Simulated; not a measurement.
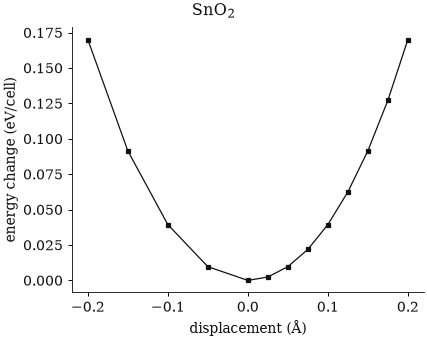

Figure. Energy change against displacement for SnO₂, space group Fm-3m (No. 225).

The points at displacement −0.15, −0.05, 0.1 and 0.2 follow from computed ones by symmetry.

The energy rises on both sides of the starting structure, which is therefore the lowest of these points. The energy change is 0.1701 eV/cell at displacement −0.200 Å and 0.1701 eV/cell at 0.200 Å; the lowest computed point is at displacement 0.000 Å (0.0000 eV/cell), and no other minimum shows. The harmonic force constant k (E = k x²/2 near the start) is 7.68 eV/Å².

Calculation: all atoms of one element of a crystal moved along a line, all else fixed, by plane-wave density functional theory with PAW datasets, free energies less that of the undisturbed cell; scalar-relativistic. Level: PBE, no spin polarisation.

- wave cutoff: 420 eV
- k mesh: 16×16×16
- occupations: Gaussian
- smearing width: 0.15 eV
- k shift: (0, 0, 0) (mesh steps)
- start: relaxed
- moved element: O
- direction: (−0.5774, −0.5774, −0.5774) (Cartesian unit vector)

The given structure:
```
CELL_PARAMETERS angstrom
0.00000 2.57165 2.57165
2.57165 0.00000 2.57165
2.57165 2.57165 0.00000
ATOMIC_POSITIONS crystal
Sn 0.00000 0.00000 0.00000
O 0.25000 0.25000 0.25000
O 0.75000 0.75000 0.75000
```

Run times: 9 of the runs behind this (PBE single point; inputs of 3 atoms) took 5.2 to 25 s of wall time each (median 19 s), on one thread of Intel Xeon Platinum 8259CL (Skylake/Cascade Lake). Launch command: `dft run input.yaml --threads 1 --pin off --max-ram 2560MiB --backend cpu --events-out ev --progress --plain --runs-dir out`. The hosts were shared with other jobs. The program was a development build.
